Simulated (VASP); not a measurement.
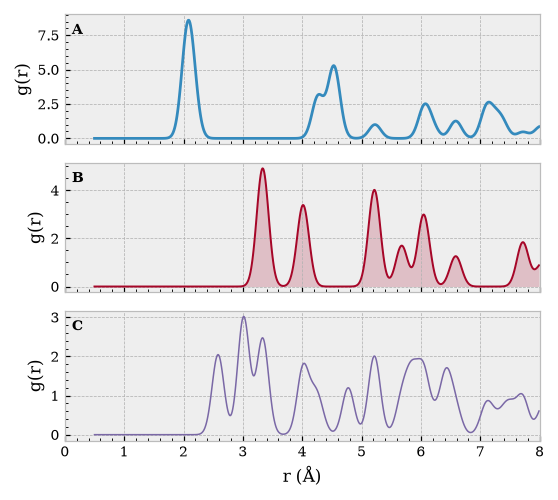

Calculated partial radial distribution functions of ZrO₂, each distance broadened by a Gaussian of σ = 0.10 Å. It is based on a cell listed in the Materials Project, as set up for an electronic-structure calculation.

```cif
data_structure
_symmetry_space_group_name_H-M 'I4_1/amd:1'
_symmetry_Int_Tables_number 141
_cell_length_a 4.0152
_cell_length_b 4.0152
_cell_length_c 10.6918
_cell_angle_alpha 90.000
_cell_angle_beta 90.000
_cell_angle_gamma 90.000
_cell_volume 172.37
loop_
_atom_site_label
_atom_site_type_symbol
_atom_site_symmetry_multiplicity
_atom_site_Wyckoff_symbol
_atom_site_fract_x
_atom_site_fract_y
_atom_site_fract_z
_atom_site_occupancy
Zr1 Zr 4 a 0.00000 0.50000 0.25000 1
O1 O 8 e 0.00000 0.50000 0.04839 1
```

Question: The panels are unlabelled. Name the pair for each.

Answer: panel A is Zr–O (first distance 2.07 Å); panel B is Zr–Zr (first distance 3.34 Å); panel C is O–O (first distance 2.59 Å).

Question: Give the first two coordination shells of each pair (distances closer than 0.12 Å counted as one shell; neighbours averaged over all atoms of the first element).

Answer:
```json
{"pair": "Zr–O", "first shell (Å)": "2.07–2.16", "neighbours in it": "6 O per Zr", "second shell (Å)": "4.27", "neighbours in the second": "8"}
{"pair": "Zr–Zr", "first shell (Å)": "3.34", "neighbours in it": "4 Zr per Zr", "second shell (Å)": "4.02", "neighbours in the second": "4"}
{"pair": "O–O", "first shell (Å)": "2.59", "neighbours in it": "2 O per O", "second shell (Å)": "3.02", "neighbours in the second": "4"}
```

The PBE single point behind this (6 atoms in its input) took 4.6 min on one MPI rank of Intel Xeon Platinum 8488C (Sapphire Rapids). Command: `mpirun -np 1 vasp_std > vasp.out`. The host was shared, so the time is rough.
